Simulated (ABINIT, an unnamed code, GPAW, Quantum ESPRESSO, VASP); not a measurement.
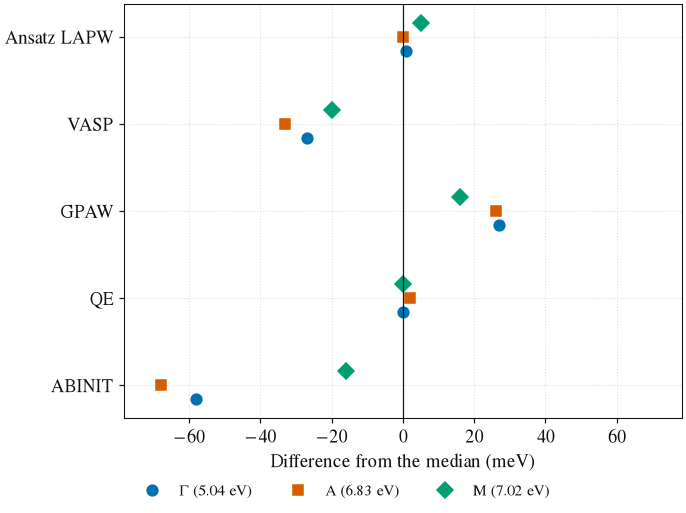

Lowest conduction level at each named k point, counted from the valence-band top at Γ, for rutile-type SiO₂, space group P4_2/mnm (No. 136), 6 atoms in the cell; a = 4.233 Å, c = 2.693 Å (tetragonal axes). Five programs ran PBE (no spin polarisation, no spin-orbit coupling) on the same cell and 6×6×10 k mesh. The plot shows each result less the median of the plane-wave and all-electron runs, which the legend gives.

What spread should one expect between these programs?

Answer. The plane-wave and all-electron programs (unnamed-code LAPW, Quantum ESPRESSO, ABINIT, VASP and GPAW) agree within 94 meV at these points.

```
         program          kind  valence electrons  Γ (eV)  A (eV)  M (eV)
          ABINIT   plane waves                 32   4.985   6.766   7.005
Quantum ESPRESSO   plane waves                 32   5.043   6.836   7.021
            GPAW   plane waves                 32   5.070   6.860   7.037
            VASP   plane waves                 32   5.016   6.801   7.001
    unnamed LAPW  all-electron                  –   5.044   6.834   7.026
```

Settings. JTH PAW PBE v2.0, 626 eV cutoff, Fermi-Dirac smearing of 0.05 eV (ABINIT 10.8.3 (patched build)). SSSP 1.3 efficiency PBE, 748 eV cutoff, Fermi-Dirac smearing of 0.05 eV (Quantum ESPRESSO 7.5). GPAW PAW data sets (gpaw-data 1.2.1), 800 eV cutoff, Fermi-Dirac smearing of 0.05 eV (GPAW 26.7.0). VASP PAW PBE potentials, release 64 (Si, O), 520 eV cutoff, Fermi-Dirac smearing of 0.05 eV (VASP). all-electron LAPW, Fermi-Dirac smearing of 0.05 eV (unnamed code).

LDA, GGA and most meta-GGA functionals understate gaps. The usual form of SiO2 is α-quartz.

How long it took:

|  | unnamed code | Quantum ESPRESSO | ABINIT | VASP | GPAW |
| --- | --- | --- | --- | --- | --- |
| wall time | 14 s | – | – | – | – |
| run on | 4 threads | 2 cores (one MPI rank each) | 1 thread | 1 core | 1 thread |
| processor | AMD EPYC 7R43 (Zen 3) | Arm Neoverse V2 | Arm Neoverse V1 | Intel Xeon Platinum 8259CL (Skylake/Cascade Lake) | Intel Xeon Platinum 8488C (Sapphire Rapids) |
| launch command | `dft run input.yaml --threads 4 --pin off --max-ram 12288MiB --backend cpu --events-out ev --progress --plain --runs-dir out` | `OMP_NUM_THREADS=1 mpirun -n 2 pw.x -nk 2 -in pw.in > pw.out` | `abinit run.abi > log 2>&1` | `mpirun -np 1 vasp_std > vasp.out` | `OMP_NUM_THREADS=1 python run.py` |

Time is that of a single run on a host shared with other jobs, which can slow it. A time includes anything else that the run computed. The unnamed code was a development build.
